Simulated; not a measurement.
**TaMo12S26 (cell with a defect): density, localisation and related maps**

```
CELL_PARAMETERS angstrom
1.59259 6.43637 7.43833
-6.37035 -1.83896 7.43833
4.77776 -4.59741 7.43833
ATOMIC_POSITIONS crystal
Ta 0.07706 0.69159 0.23052
Mo 0.99927 0.00165 0.99823
Mo 0.15383 0.38147 0.46385
Mo 0.31036 0.76838 0.92038
Mo 0.38714 0.45932 0.15271
Mo 0.53963 0.84554 0.61394
Mo 0.76693 0.92492 0.30729
Mo 0.23101 0.07501 0.69309
Mo 0.46048 0.15419 0.38444
Mo 0.61571 0.53744 0.84604
Mo 0.69260 0.23024 0.07636
Mo 0.84479 0.61380 0.54060
Mo 0.92289 0.30712 0.76919
S 0.48025 0.09479 0.63370
S 0.40268 0.40279 0.40324
S 0.55894 0.78725 0.86284
S 0.70938 0.17347 0.32617
S 0.78822 0.86434 0.55615
S 0.94151 0.24987 0.01794
S 0.17271 0.32390 0.71242
S 0.63538 0.47900 0.09494
S 0.86446 0.55604 0.78884
S 0.01613 0.94559 0.24828
S 0.09484 0.63064 0.48454
S 0.24979 0.01723 0.94169
S 0.33107 0.70935 0.16956
S 0.34049 0.95503 0.49394
S 0.26296 0.26312 0.26353
S 0.41902 0.64728 0.72295
S 0.56950 0.03356 0.18622
S 0.64855 0.72461 0.41642
S 0.80141 0.10979 0.87783
S 0.03276 0.18403 0.57250
S 0.49529 0.33890 0.95485
S 0.72437 0.41594 0.64874
S 0.87556 0.80503 0.10772
S 0.95425 0.49011 0.34398
S 0.11006 0.87751 0.80199
S 0.19050 0.56881 0.02903
```

The SCF solution may not be the lowest one; spin-polarised.

Computed with DFT PBE, scalar-relativistic, plane waves, PAW.

The density is the valence pseudo-density of a PAW calculation; it isn't the true density close to the nuclei.

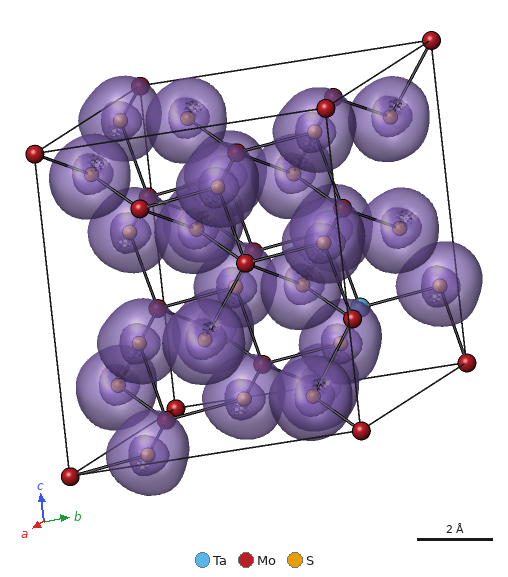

Figure 1. Isosurface of the electron localisation function at 0.7 (purple), seen slightly off an axis. Only the valence region is drawn (cores and ρ < 0.01 e/Å³ removed). Sticks mark near contacts.

Question: What do the ELF domains correspond to?

Answer: At this value the surface marks out 26 regions wrapped around S (the valence shell of each), counted in one cell of 39 atoms. Any copies at cell faces, edges or corners count once. Along the contacts the grid gives the following. Mo–S (2.40 Å): the ELF peaks at about 0.85 in the valence shell of S, 0.8 Å from its nucleus, and is about 0.45 at the midpoint. Ta–S (2.45 Å): the ELF peaks at about 0.85 in the valence shell of S, 0.8 Å from its nucleus, and is about 0.45 at the midpoint.

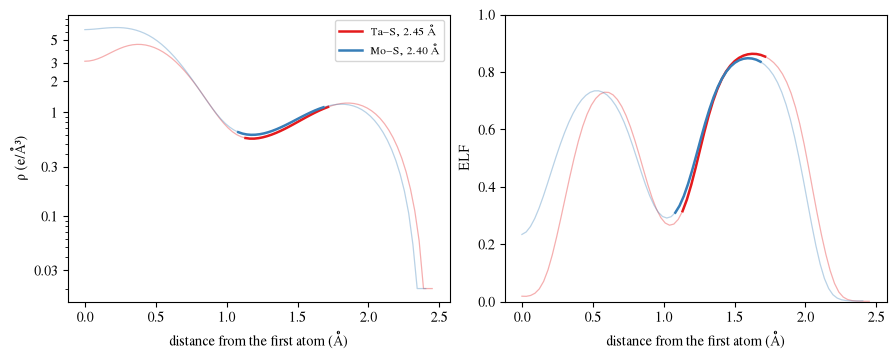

Figure 2. Valence electron density and electron localisation function along straight lines between neighbouring atoms. Thin, pale parts lie inside the atomic spheres.

Question: Compare the contacts.

Answer: Ta–S (2.45 Å): the density is about 0.56 e/Å³ at the midpoint; the ELF peaks at about 0.85 in the valence shell of S, 0.8 Å from its nucleus, and is about 0.45 at the midpoint.
Mo–S (2.40 Å): ρ is about 0.61 e/Å³ halfway; the ELF peaks at about 0.85 in the valence shell of S, 0.8 Å from its nucleus, and is about 0.45 at the midpoint.

Time and hardware: the PBE relaxation behind this (39 atoms in its input) took 44 min of wall time on 4 threads of Arm Neoverse N1, with a peak memory of 3.8 GiB. Command: `dft run input.yaml --threads 4 --pin off --max-ram 10240MiB --backend cpu --events-out ev --progress --plain --runs-dir out`. The host was shared, so the time is rough. The program was a development build.
